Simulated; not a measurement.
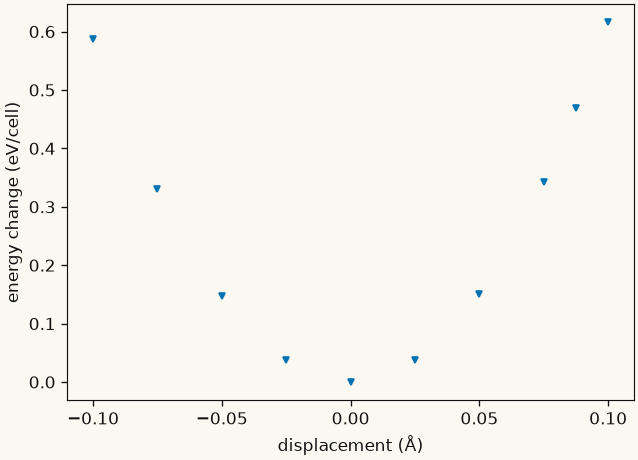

The figure shows the energy change against displacement.

Computed with an electronic-structure code: all atoms of one element of a crystal moved along a line, all else fixed, by plane-wave density functional theory with PAW datasets, free energies less that of the undisturbed cell, pressure positive in compression; scalar-relativistic. Level: LDA, no spin polarisation.

> For which of these solids was it computed?
A. Al₂O₃, Cmc2_1 (No. 36), 12.9 Å³/atom, moved element O, direction [-0.96539, -0.18975, -0.17896]
B. SnO₂, R-3m (No. 166), 14.5 Å³/atom, moved element Sn, direction [1.0, 0.0, 0.0]
C. SnSe, P4/nmm (No. 129), 50.5 Å³/atom, moved element Sn, direction [0.0, 0.0, 1.0]

A, Al₂O₃: energy change from 0.0000 eV/cell to 0.6156 eV/cell. The others give: SnSe, energy change from 0.0000 eV/cell to 0.0664 eV/cell; SnO₂, energy change from 0.0000 eV/cell to 0.2480 eV/cell.

For SnO₂, limits of the calculation: reference crystal is not relaxed.

For SnSe, limits of the calculation: reference crystal is not relaxed.

Cost: 28 of the runs behind this (LDA single point; inputs of 3 to 10 atoms) took 10 to 59 s of wall time each (median 36 s), on 1 to 2 threads of various AMD EPYC and Intel Xeon processors. The hosts were shared, and the program was a development build.
